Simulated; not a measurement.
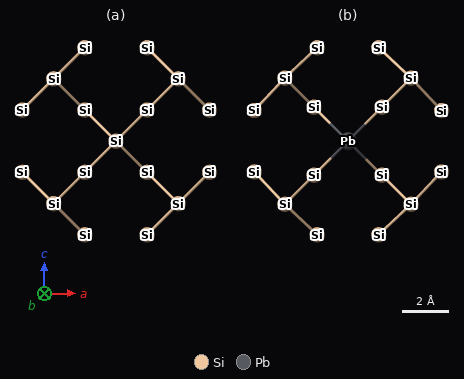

Left: perfect Si. Right: the same region with one point defect, after relaxing the atoms in a supercell of 32 sites. Style: ball-and-stick. Shown: the atoms within 4.6 Å of one point, in a slice 4.2 Å thick across the line of sight, along the b axis.

These are results of DFT PBEsol, scalar-relativistic, plane waves, PAW, not measurements. Set-up: plane-wave cutoff 420 eV; k-point mesh 3 × 3 × 3; occupations gaussian; smearing width 0.02 eV; no spin polarisation. The cell is small and the k-mesh coarse, so the numbers are rough. The axes drawn are those of the host's conventional cell.

What kind of defect was made?

Answer. A silicon atom is replaced by lead.

The charge state of the cell is 0.

What does the relaxation do around it?

Answer. In the host the Si atom has 4 Si at 2.35 Å; the Pb atom ends with 4 Si at 2.57 Å. Of the host's atoms, a silicon atom moves furthest from its site, by 0.21 Å.

Wall times with 32 atoms in the input, where recorded: PBEsol single point, 5.3 s; PBEsol relaxation, 2.2 min. They ran on 4 threads of Arm Neoverse V2. The times give a sense of scale, and aren't a controlled comparison. The machines were shared, so the times are rough. The program was a development build.
